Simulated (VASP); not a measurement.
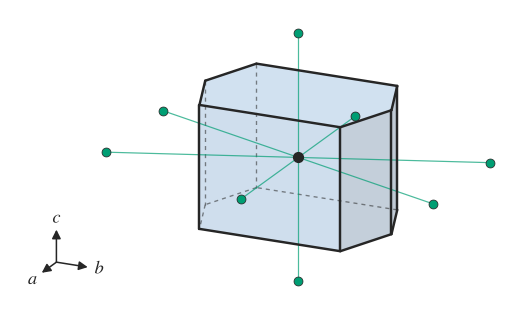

The Wigner–Seitz cell of the crystal's lattice, with lines to the lattice points that define its faces. Crystal: BW, a cell listed in the Materials Project, as set up for an electronic-structure calculation. Symmetry computed with spglib at a tolerance of 0.002 Å; standard conventional cell.

a = 3.162 Å, b = 8.482 Å, c = 3.095 Å, α = 90.00°, β = 90.00°, γ = 90.00°; space group Cmcm (No. 63).

### Describe the polyhedron.

A hexagonal prism: 8 faces (6 with 4 edges, 2 with 6 edges), 18 edges, 12 vertices. Its volume is that of the primitive cell, 41.5 Å³.

### Which lattice vectors do the faces bisect?

```
      example  length (Å)  faces  edges of each  area (Å²)
            c        3.10      2              6       13.4
            a        3.16      2              4       11.3
1/2 a + 1/2 b        4.53      4              4        5.2
```

Cost: the PBEsol single point behind this (4 atoms in its input) needed 66 s of wall time on one MPI rank of AMD EPYC 9R45 (Zen 5). Launch command: `mpirun -np 1 vasp_std > vasp.out`. The host was shared, so the time is rough.
